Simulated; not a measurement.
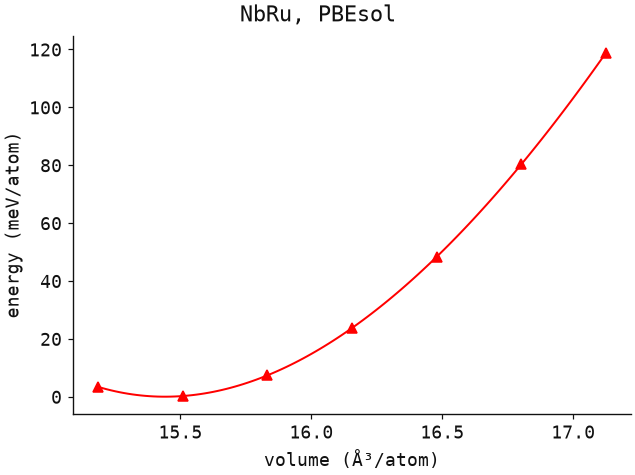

Method: all-electron LAPW DFT, no spin polarisation; energies at scaled volumes of the given cell, shape and fractions fixed, counted from the fit's minimum, third-order Birch-Murnaghan fit. Level: PBEsol.

```csv
setting,value
k mesh,10×10×6
occupations,Fermi–Dirac
smearing width,0.05 eV
potentials,"all electron LAPW, scalar relativistic"
program settings,basis error eV/atom 0.0005
```

Cell as given: a = 2.847 Å, b = 2.847 Å, c = 4.237 Å, α = 90.16°, β = 90.16°, γ = 70.21°; 2 atoms.

Figure. Energy against volume for NbRu, space group C2/m (No. 12).

A third-order Birch–Murnaghan fit gives V0 = 15.44 Å³/atom, B0 = 250 GPa and B′ = 4.4. The energy is 3 meV/atom at volume 15.19 Å³/atom and 119 meV/atom at 17.12 Å³/atom; the lowest computed point is at volume 15.51 Å³/atom (0 meV/atom).

Caveats: shape and atomic fractions are frozen while scaling, which makes layered, chain and framework solids too stiff.

Run time: the PBEsol equation of state behind this (2 atoms in its input) took 5.8 min of wall time on one thread of AMD EPYC 7R43 (Zen 3). The host was shared with other jobs. The program was a development build.
